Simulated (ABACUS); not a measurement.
## Electronic-structure run of PbTe (part 2 of 2)

Continued. System: PbTe (Fm-3m, 2 atoms in the cell). Method: Kohn-Sham DFT of a periodic cell, revPBE, PseudoDojo NC SR 0.4.1 PBE standard, no spin polarisation (ABACUS 3.10.1); cutoff 1129.27 eV, 6×6×6 k-mesh, fermi-dirac of 0.05 eV. The structure derives from an entry of the Crystallography Open Database.

Geometry of the input (Å; fractional positions):
```
0.0000  3.2310  3.2310
3.2310  0.0000  3.2310
3.2310  3.2310  0.0000
Pb 0.0000  0.0000  0.0000
Te 0.5000  0.5000  0.5000
```

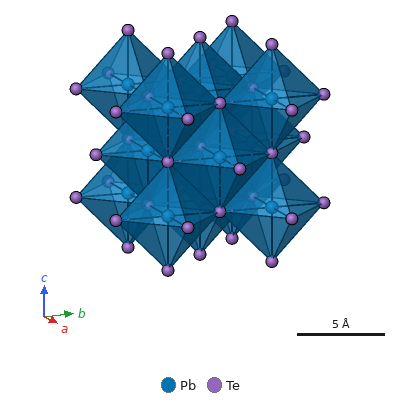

Fig. 1: The structure as given in the input (polyhedral view of the cell 4 times as large as that of the calculation, set on its symmetry axes, seen slightly off an axis; polyhedra are completed across the faces of the cell).

### Log, continued
```
----------------------------------------------------------

 PW ALGORITHM --------------- ION=   1  ELEC=   2--------------------------------

 Density error is 0.00209157865841
                          Error Threshold = 0.000112144815539
----------------------------------------------------------
     Energy           Rydberg                 eV
----------------------------------------------------------
 E_KohnSham     -350.6644560116      -4771.0346878277
 E_Harris       -350.9460236718      -4774.8656123787
 E_Fermi        0.6989769915         9.5100698549
----------------------------------------------------------

 PW ALGORITHM --------------- ION=   1  ELEC=   3--------------------------------

 Density error is 0.000200226578981
                          Error Threshold = 6.97192886138e-06
----------------------------------------------------------
     Energy           Rydberg                 eV
----------------------------------------------------------
 E_KohnSham     -350.6649904871      -4771.0419597400
 E_Harris       -350.6481083331      -4770.8122662513
 E_Fermi        0.6982666204         9.5004047605
----------------------------------------------------------

 PW ALGORITHM --------------- ION=   1  ELEC=   4--------------------------------

 Density error is 3.99630726488e-06
                          Error Threshold = 6.67421929935e-07
----------------------------------------------------------
     Energy           Rydberg                 eV
----------------------------------------------------------
 E_KohnSham     -350.6650218271      -4771.0423861426
 E_Harris       -350.6560996591      -4770.9209938193
 E_Fermi        0.6993316021         9.5148945804
----------------------------------------------------------

 PW ALGORITHM --------------- ION=   1  ELEC=   5--------------------------------

 Density error is 2.02481447923e-07
                          Error Threshold = 1.33210242163e-08
----------------------------------------------------------
     Energy           Rydberg                 eV
----------------------------------------------------------
 E_KohnSham     -350.6650232701      -4771.0424057758
 E_Harris       -350.6629212420      -4771.0138062160
 E_Fermi        0.6996166676         9.5187730951
----------------------------------------------------------

 PW ALGORITHM --------------- ION=   1  ELEC=   6--------------------------------

 Density error is 1.32594252851e-08
                          Error Threshold = 6.74938159743e-10
----------------------------------------------------------
     Energy           Rydberg                 eV
----------------------------------------------------------
 E_KohnSham     -350.6650233584      -4771.0424069773
 E_Harris       -350.6642736777      -4771.0322070479
 E_Fermi        0.6996952472         9.5198422248
----------------------------------------------------------

 PW ALGORITHM --------------- ION=   1  ELEC=   7--------------------------------

 Density error is 1.73121419016e-09
                          Error Threshold = 4.41980842838e-11
----------------------------------------------------------
     Energy           Rydberg                 eV
----------------------------------------------------------
 E_KohnSham     -350.6650233668      -4771.0424070921
 E_KS(sigma->0) -350.6650228554      -4771.0424001335
 E_Harris       -350.6647861375      -4771.0391794220
 E_band         -22.4183888460       -305.0178282853
 E_one_elec     -133.5512321444      -1817.0577320841
 E_Hartree      81.9830601109        1115.4367569841
 E_xc           -89.4111594075       -1216.5012327285
 E_Ewald        -209.6856909029      -2852.9201853464
 E_entropy(-TS) -0.0000010229        -0.0000139171
 E_descf        0.0000000000         0.0000000000
 E_exx          0.0000000000         0.0000000000
 E_Fermi        0.6997075054         9.5200090070
----------------------------------------------------------

 charge density convergence is achieved
 final etot is -4771.0424071 eV
 EFERMI = 9.520009007 eV
The vacuum level is 7.808332145 eV

 STATE ENERGY(eV) AND OCCUPATIONS    NSPIN == 1
 1/16 kpoint (Cartesian) = 0.0000 0.0000 0.0000 (1455 pws)
       1       -27.1215     0.00925926
       2       -27.1215     0.00925926
       3       -27.1171     0.00925926
       4       -27.1171     0.00925926
       5       -27.1171     0.00925926
       6       -7.64339     0.00925926
       7       -7.64339     0.00925926
       8       -7.63891     0.00925926
       9       -7.63891     0.00925926
      10       -7.63891     0.00925926
      11       -2.88310     0.00925926
      12        3.55284     0.00925926
      13        7.77577     0.00925926
      14        7.77577     0.00925926
      15        7.77577     0.00925926
      16        13.2527    3.50777e-35
      17        13.2527    3.50777e-35
      18        13.2527    3.50777e-35
      19        14.9519    6.10306e-50
      20        14.9519    6.10306e-50
      21        14.9519    6.10306e-50
      22        16.6847    5.42717e-65
      23        16.7935    6.15985e-66
      24        17.1591    4.11312e-69
      25        17.1591    4.11312e-69

 2/16 kpoint (Cartesian) = 0.025792 0.025792 0.025792 (1460 pws)
       1       -27.1214      0.0740741
       2       -27.1214      0.0740741
       3       -27.1170      0.0740741
       4       -27.1169      0.0740741
       5       -27.1169      0.0740741
       6       -7.64712      0.0740741
       7       -7.64712      0.0740741
       8       -7.63827      0.0740741
       9       -7.63489      0.0740741
      10       -7.63489      0.0740741
      11       -2.64680      0.0740741
      12        2.81963      0.0740741
      13        7.84530      0.0740741
      14        7.84530      0.0740741
      15        8.16873      0.0740741
      16        12.0725    4.99623e-24
      17        12.2955    5.78216e-26
      18        12.2955    5.78216e-26
      19        14.8623    2.93387e-48
      20        15.4722    1.47819e-53
      21        15.4722    1.47819e-53
      22        18.2519    1.06056e-77
      23        18.5743    1.67916e-80
      24        18.5936    1.14046e-80
      25        18.5936    1.14046e-80

 3/16 kpoint (Cartesian) = 0.051584 0.051584 0.051584 (1466 pws)
       1       -27.1213      0.0740741
       2       -27.1213      0.0740741
       3       -27.1169      0.0740741
       4       -27.1167      0.0740741
       5       -27.1167      0.0740741
       6       -7.65540      0.0740741
       7       -7.65540      0.0740741
       8       -7.63718      0.0740741
       9       -7.62601      0.0740741
      10       -7.62601      0.0740741
      11       -2.00169      0.0740741
      12        1.41782      0.0740741
      13        8.05378      0.0740741
      14        8.05378      0.0740741
      15        8.75101      0.0740741
      16        10.6320    1.62457e-11
      17        10.9946    1.15274e-14
      18        10.9946    1.15274e-14
      19        15.8305    1.14073e-56
      20        16.8706    1.05399e-65
      21        16.8706    1.05399e-65
      22        20.2150        0.00000
      23        21.2851        0.00000
      24        21.2851        0.00000
      25        21.8385        0.00000

 4/16 kpoint (Cartesian) = 0.077375 0.077375 0.077375 (1460 pws)
       1       -27.1213      0.0370370
       2       -27.1213      0.0370370
       3       -27.1168      0.0370370
       4       -27.1166      0.0370370
       5       -27.1166      0.0370370
       6       -7.65957      0.0370370
       7       -7.65957      0.0370370
       8       -7.63672      0.0370370
       9       -7.62151      0.0370370
      10       -7.62151      0.0370370
      11       -1.44929      0.0370370
      12       0.553266      0.0370370
      13        8.22249      0.0370370
      14        8.22249      0.0370370
      15        9.12930      0.0370221
      16        9.90845    1.56488e-05
      17        10.4140    6.36098e-10
      18        10.4140    6.36098e-10
      19        17.6179    1.70245e-72
      20        18.4868    4.83304e-80
      21        18.5300    2.03778e-80
      22        18.5300    2.03778e-80
      23        19.7888        0.00000
      24        19.7888        0.00000
      25        24.2686        0.00000

 5/16 kpoint (Cartesian) = 0.0000 0.0000 0.051584 (1458 pws)
       1       -27.1214      0.0555556
       2       -27.1214      0.0555556
       3       -27.1171      0.0555556
       4       -27.1168      0.0555556
       5       -27.1168      0.0555556
       6       -7.65514      0.0555556
       7       -7.64130      0.0555556
       8       -7.64066      0.0555556
       9       -7.63295      0.0555556
      10       -7.63295      0.0555556
      11       -2.56897      0.0555556
      12        2.78215      0.0555556
      13        7.34530      0.0555556
      14        7.34530      0.0555556
      15        8.77403      0.0555555
      16        10.9097    4.72184e-14
      17        13.3655    2.20406e-35
      18        13.3655    2.20406e-35
      19        13.8188    2.54610e-39
      20        16.3195    4.84743e-61
      21        16.3195    4.84743e-61
      22        17.2477    4.19827e-69
      23        17.4637    5.57992e-71
      24        18.5807    1.10741e-80
      25        20.8121        0.00000

 6/16 kpoint (Cartesian) = 0.025792 0.025792 0.077375 (1454 pws)
       1       -27.1214       0.222222
       2       -27.1213       0.222222
       3       -27.1170       0.222222
       4       -27.1166       0.222222
       5       -27.1166       0.222222
       6       -7.66638       0.222222
       7       -7.64441       0.222222
       8       -7.64054       0.222222
       9       -7.62751       0.222222
      10       -7.62438       0.222222
      11       -2.06319       0.222222
      12        1.86548       0.222222
      13        7.18414       0.222222
      14        7.26073       0.222222
      15        7.93601       0.222222
      16        11.3729    1.79091e-17
      17        12.6015    3.81626e-28
      18        12.7230    3.35824e-29
      19        14.0570    8.69700e-41
      20        17.3995    8.05658e-70
      21        17.6884    2.49723e-72
      22        18.9551    2.48314e-83
      23        19.1915    2.19277e-85
      24        21.1140        0.00000
      25        22.0657        0.00000

[... levels at 10 further k points ...]

------------------------------------------------------------------------------------------
 TOTAL-FORCE (eV/Angstrom)
------------------------------------------------------------------------------------------
                       Pb1         0.0000000000         0.0000000000         0.0000000000
                       Te1         0.0000000000         0.0000000000         0.0000000000
------------------------------------------------------------------------------------------

----------------------------------------------------------------
 TOTAL-STRESS (KBAR)
----------------------------------------------------------------
        32.4806937966         0.0000000000        -0.0000000000
         0.0000000000        32.4806937966        -0.0000000000
         0.0000000000        -0.0000000000        32.4806937966
----------------------------------------------------------------
 TOTAL-PRESSURE: 32.480694 KBAR

 --------------------------------------------
 !FINAL_ETOT_IS -4771.0424070920835220 eV
 --------------------------------------------
```

### Standard output
```
ABACUS v3.10.1

               Atomic-orbital Based Ab-initio Computation at UStc

 dft_functional readin is: revpbe
 dft_functional in pseudopot file is: PBE
 Please make sure this is what you need
 dft_functional readin is: revpbe
 dft_functional in pseudopot file is: PBE
 Please make sure this is what you need

%%%%%%%%%%%%%%%%%%%%%%%%%%%%%%%%%%%%%%%%%%%%%%%%%%%%%%%%%%%%%%%%%%%%%%%%%%%%%%%%%%%%%%%%%%%%%%%%%%%%%%%%%
 Warning: the number of valence electrons in pseudopotential > 4 for Pb: [Xe] 4f14 5d10 6s2 6p2
 Warning: the number of valence electrons in pseudopotential > 6 for Te: [Kr] 4d10 5s2 5p4
 Pseudopotentials with additional electrons can yield (more) accurate outcomes, but may be less efficient.
 If you're confident that your chosen pseudopotential is appropriate, you can safely ignore this warning.
%%%%%%%%%%%%%%%%%%%%%%%%%%%%%%%%%%%%%%%%%%%%%%%%%%%%%%%%%%%%%%%%%%%%%%%%%%%%%%%%%%%%%%%%%%%%%%%%%%%%%%%%%

 UNIFORM GRID DIM        : 54 * 54 * 54
 UNIFORM GRID DIM(BIG)   : 54 * 54 * 54
 ---------------------------------------------------------
 Self-consistent calculations for electrons
 ---------------------------------------------------------
 SPIN    KPOINTS         PROCESSORS  THREADS
 1       16              4           4
 ---------------------------------------------------------
 Use plane wave basis
 ---------------------------------------------------------
 ELEMENT NATOM       XC
 Pb      1
 Te      1
 ---------------------------------------------------------
 Initial plane wave basis and FFT box
 ---------------------------------------------------------
 -------------------------------------------
 SELF-CONSISTENT :
 -------------------------------------------
 START CHARGE      : atomic
 ITER       ETOT/eV          EDIFF/eV         DRHO
 DA1     -4.77093071e+03   0.00000000e+00   3.3643e-02
 DA2     -4.77103469e+03  -1.03982427e-01   2.0916e-03
 DA3     -4.77104196e+03  -7.27191223e-03   2.0023e-04
 DA4     -4.77104239e+03  -4.26402573e-04   3.9963e-06
 DA5     -4.77104241e+03  -1.96332415e-05   2.0248e-07
 DA6     -4.77104241e+03  -1.20149680e-06   1.3259e-08
 DA7     -4.77104241e+03  -1.14792609e-07   1.7312e-09
----------------------------------------------------------------
 TOTAL-STRESS (KBAR)
----------------------------------------------------------------
        32.4806937966         0.0000000000        -0.0000000000
         0.0000000000        32.4806937966        -0.0000000000
         0.0000000000        -0.0000000000        32.4806937966
----------------------------------------------------------------
 TOTAL-PRESSURE: 32.480694 KBAR
```

### Summary

- outcome: converged
- space group (tolerance 0.01 Å): Fm-3m (225)
- electrons treated: 30
- free energy: −4771.0424 eV
- Fermi energy of the self-consistent step: 9.520 eV
- gap on the k-point mesh: 0.78 eV
- pressure: 3.25 GPa
- largest force (length of the vector): under 0.001 eV/Å
- hardware: 4 threads of Intel Xeon (Sapphire Rapids), 16 GiB of memory available, shared host

Spin–orbit coupling is left out, which matters for Pb.
